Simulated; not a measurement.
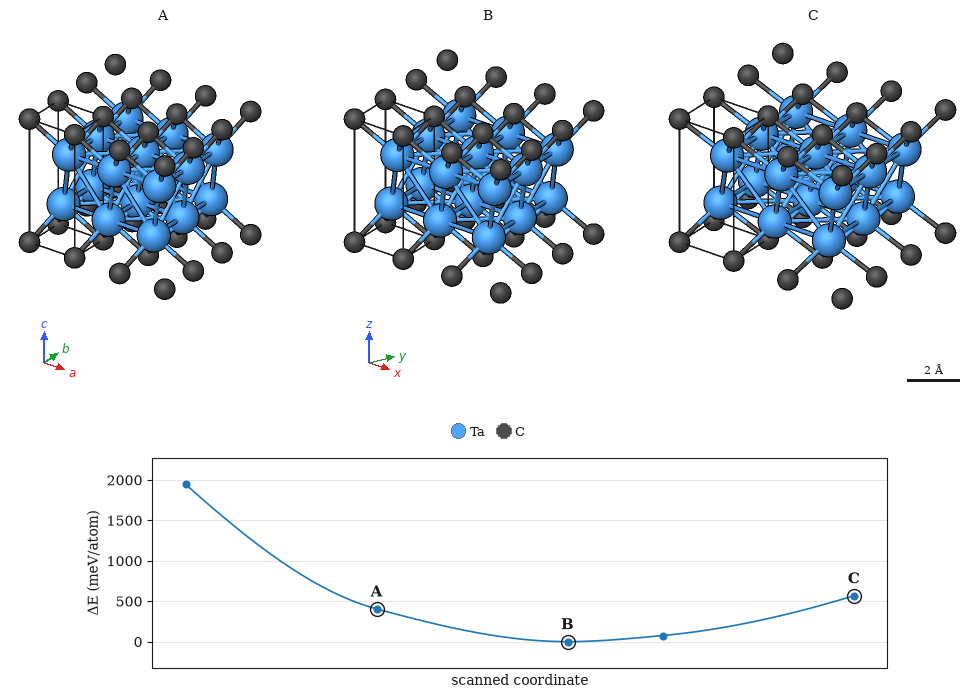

Frames of a one-coordinate scan of solid Ta$_{2}$C (P-3m1). x, y and z are the Cartesian axes of the input. The picture is a ball-and-stick view of the cell of the calculation, repeated 3 × 3 × 1 with one cell outlined, seen slightly off an axis.

These are results of DFT r2SCAN, scalar-relativistic, plane waves, PAW, not measurements. Set-up: plane-wave cutoff 500 eV; k-point mesh 18 × 18 × 10; occupations gaussian; smearing width 0.15 eV; no spin polarisation. Energies (free energies at the smearing named) are counted from the relaxed crystal.

**What is being scanned?**

The cell is strained equally along x and y, with the atoms kept at their fractional coordinates. In the frames the strain is −0.075 (A), 0.00 (B), 0.1125 (C). The lowest computed point lies at the strain 0.00 (0 meV/atom). The end points stand at 1945 meV/atom (−0.15) and 567 meV/atom (0.1125). The distortion keeps the space group P-3m1. At the strain −0.15 the cell of the drawing goes a 3.110 → 2.644 Å, b 3.110 → 2.644 Å.

Run times: 5 of the runs behind this (r2SCAN single point; inputs of 3 atoms) took 46 to 66 s of wall time each (median 61 s), on one thread of Intel Xeon at 2.5 GHz (Skylake/Cascade Lake). The hosts were shared, so the times are rough. The program was a development build.
